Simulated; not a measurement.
System: TiGa$_{15}$P$_{16}$ (cell charge +1, with a compensating background) (cell with a defect).

Input file:

```
crystal:
  lattice:
    - [5.5050736088, 5.5050736088, 5.5050736088]
    - [-5.5050736088, 5.5050736088, -5.5050736088]
    - [-5.5050736088, -5.5050736088, 5.5050736088]
  atoms:
    - { symbol: Ti, position: [0.5009392534, 0.2495509553, 0.2495381136], spin: 2.0 }
    - { symbol: Ga, position: [0.5009581891, -0.0039500374, 0.4993194255] }
    - { symbol: Ga, position: [0.7507476706, -0.004015692, 0.2495176514] }
    - { symbol: Ga, position: [0.5010659006, 0.7496110554, 0.7496117028] }
    - { symbol: Ga, position: [0.7545418017, 0.7528685111, 0.5030306726] }
    - { symbol: Ga, position: [0.0010261682, 0.7495331941, 0.2495316435] }
    - { symbol: Ga, position: [0.5009742091, 0.4993233072, -0.004005532] }
    - { symbol: Ga, position: [0.7545525896, 0.503106707, 0.7528873473] }
    - { symbol: Ga, position: [0.004234071, 0.5030797049, 0.5030239382] }
    - { symbol: Ga, position: [0.2474609016, 0.4993385885, 0.2495681123] }
    - { symbol: Ga, position: [0.7507703085, 0.2495476194, -0.0039751859] }
    - { symbol: Ga, position: [0.0009720157, 0.2495400941, 0.7494634321] }
    - { symbol: Ga, position: [0.2474637159, 0.2496425671, 0.4993663341] }
    - { symbol: Ga, position: [-0.0024189904, -0.000138605, -0.0002110452] }
    - { symbol: Ga, position: [0.2511713124, -0.0002369601, 0.7462978038] }
    - { symbol: Ga, position: [0.2511665169, 0.7463266602, -0.0002622775] }
    - { symbol: P, position: [0.2487565361, -0.002544991, -0.0025840395] }
    - { symbol: P, position: [0.250512333, 0.7494899488, 0.249518512] }
    - { symbol: P, position: [0.5009314273, 0.7494881815, -0.0009280734] }
    - { symbol: P, position: [0.2514817533, 0.5001653536, 0.500121322] }
    - { symbol: P, position: [0.5009773584, 0.5016718691, 0.2495426831] }
    - { symbol: P, position: [0.7514789939, 0.5000339968, -7.3652e-06] }
    - { symbol: P, position: [0.2504866349, 0.249553755, 0.7494802732] }
    - { symbol: P, position: [0.5009802437, 0.2496083041, 0.5016743605] }
    - { symbol: P, position: [0.7530879324, 0.2495450301, 0.2495359401] }
    - { symbol: P, position: [0.0009332318, 0.2496221984, -0.0010012788] }
    - { symbol: P, position: [0.5009505394, -0.0009284785, 0.7494848315] }
    - { symbol: P, position: [0.751432242, -2.31941e-05, 0.4999840279] }
    - { symbol: P, position: [0.0009714758, -0.0009281724, 0.2495845686] }
    - { symbol: P, position: [0.7505697299, 0.749611274, 0.7495561554] }
    - { symbol: P, position: [0.0010626551, 0.7496538554, 0.4990974997] }
    - { symbol: P, position: [0.0010424918, 0.499126734, 0.7495990335] }
  host:
    lattice:
      - [0.0, 2.7525368044, 2.7525368044]
      - [2.7525368044, 0.0, 2.7525368044]
      - [2.7525368044, 2.7525368044, 0.0]
    atoms:
      - { symbol: Ga, position: [0.0, 0.0, 0.0] }
      - { symbol: P, position: [0.25, 0.25, 0.25] }
total_charge: 1
basis:
  ecutwfc: 420
  xc_grid: 2
kpoints:
  mp_grid: { grid: [2, 2, 2], shift: [0.5, 0.5, 0.5] }
hamiltonian:
  xc: pbe
scf:
  occupations: { method: gaussian, width: 0.01 }
output:
  forces: true
  stress: false
  eigenvalues: true
  populations: true
  charged_corrections:
    defect_position: [0.5, 0.25, 0.25]
    epsilon: [[12.8532, 0.0, 0.0], [0.0, 12.8532, 0.0], [0.0, 0.0, 12.8532]]
  write_density: true
  write_potential: true
  elf: true
  volumetric_format: npy
magnetization:
  spin_polarized: true
relax:
  adjacent_minimum: "off"
  f_tol: 0.025
  max_steps: 60
```

Command:

```sh
dft run input.yaml --threads 8 --pin off --max-ram 22528MiB --backend cpu --events-out ev --progress --plain --runs-dir out
```

The fields are those of the relaxed geometry.

The program warned that a starting moment wasn't kept; spin-polarised, but the moments vanished.

Computed with DFT PBE, scalar-relativistic, plane waves, PAW.

Question: Predict the valence pseudo-density and electron localisation function between the atoms.

Answer: Ga–P (2.38 Å): ρ is about 0.51 e/Å³ halfway; the ELF peaks at about 0.95 in the valence shell of P, 0.7 Å from its nucleus, and is about 0.75 at the midpoint.
Ti–P (2.40 Å): ρ is about 0.55 e/Å³ halfway; the ELF peaks at about 0.95 in the valence shell of P, 0.7 Å from its nucleus, and is about 0.70 at the midpoint.

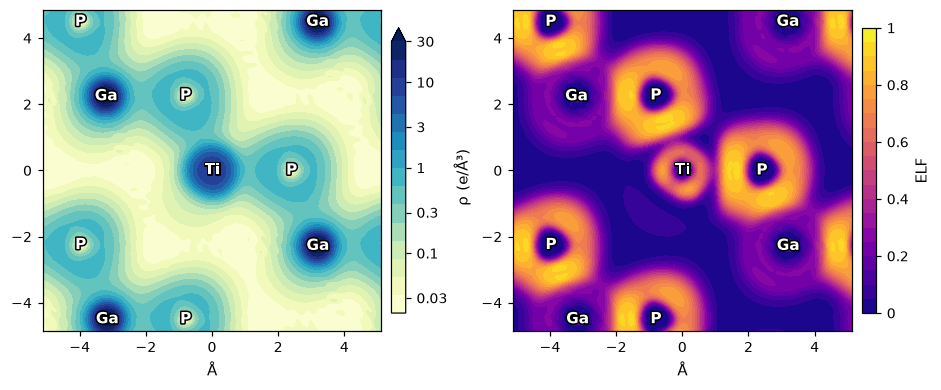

Computed valence pseudo-density and electron localisation function on the (010) plane of the calculation cell, in this order. 

The density is the valence pseudo-density of a PAW calculation; it isn't the true density close to the nuclei.

Run time: a run of the PBE relaxation behind this (32 atoms in its input) took 62 s (wall time) on 8 threads of Arm Neoverse V2, with a peak memory of 4.2 GiB. The machine was shared, and the program was a development build.
